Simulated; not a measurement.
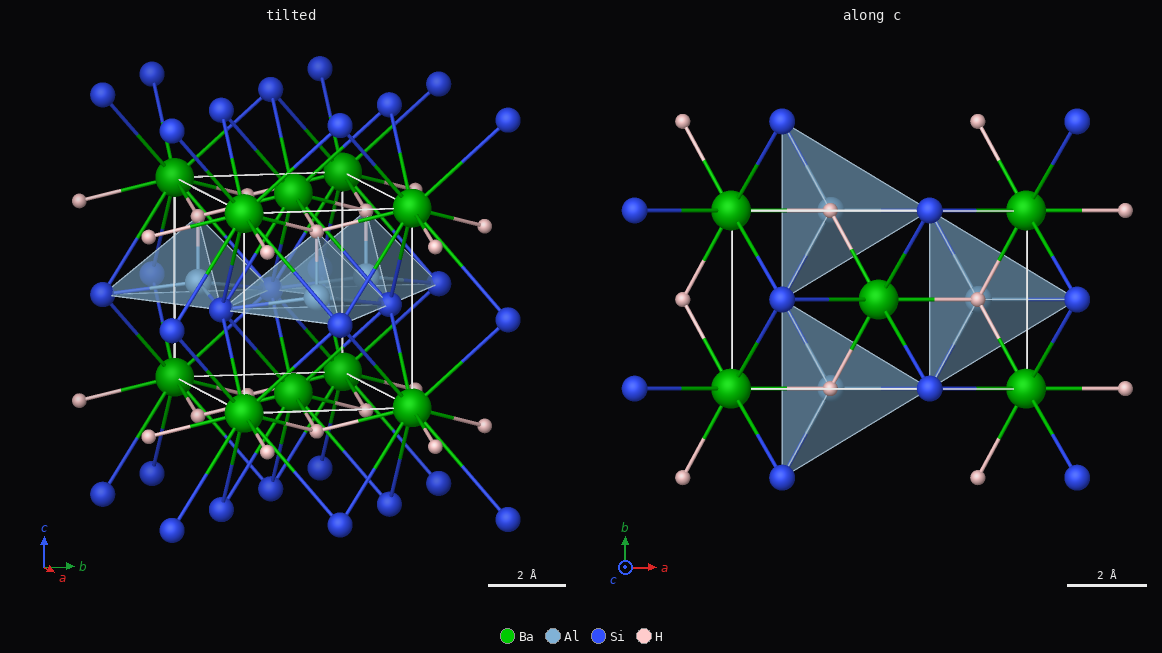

An orthographic polyhedral view of the structure, slightly off an axis and along the c axis. The lines enclose the conventional unit cell; boundary atoms appear with their images. A few atoms beyond the faces are included.

BaAlSiH, space group Cm (No. 8), a = 7.481 Å, b = 4.516 Å, c = 5.253 Å, α = 90.00°, β = 90.00°, γ = 90.00°. Origin of the cell: a structure listed in the Materials Project. The cell was then strained or its atoms displaced on purpose. It was the input of a calculation with the program.

This one geometry was computed with an electronic-structure code (DFT, plane waves, PAW) at three levels of theory: r2SCAN, PBE and HSE06. It was relaxed with r2SCAN and then strained.

Q: How does the band gap change with the level of theory?

A: PBE: a gap of 0.52 eV, indirect; r2SCAN: a gap of 0.74 eV, indirect; HSE06: a gap of 0.98 eV, indirect.

Q: Collect the results in a table.

A:
| level | cutoff (eV) | k-mesh of the run's cell | gap (eV) | pressure (GPa) |
| --- | --- | --- | --- | --- |
| r2SCAN | 500 | 12×12×6 | 0.74 | -2.4 |
| PBE | 420 | 12×12×6 | 0.52 | -2.2 |
| HSE06 | 420 | 6×6×4 | 0.98 | -2.8 |

Gaps are taken on the k-mesh or band path of each run.

Wall time of the runs with 4 atoms in the input: PBE single point, 20 s; r2SCAN single point, 42 s; HSE06 single point, 3.3 min. They ran on 4 threads of Arm Neoverse N1. Each time covers all that its run computed. The hosts were shared, so the times are rough. The program was a development build.
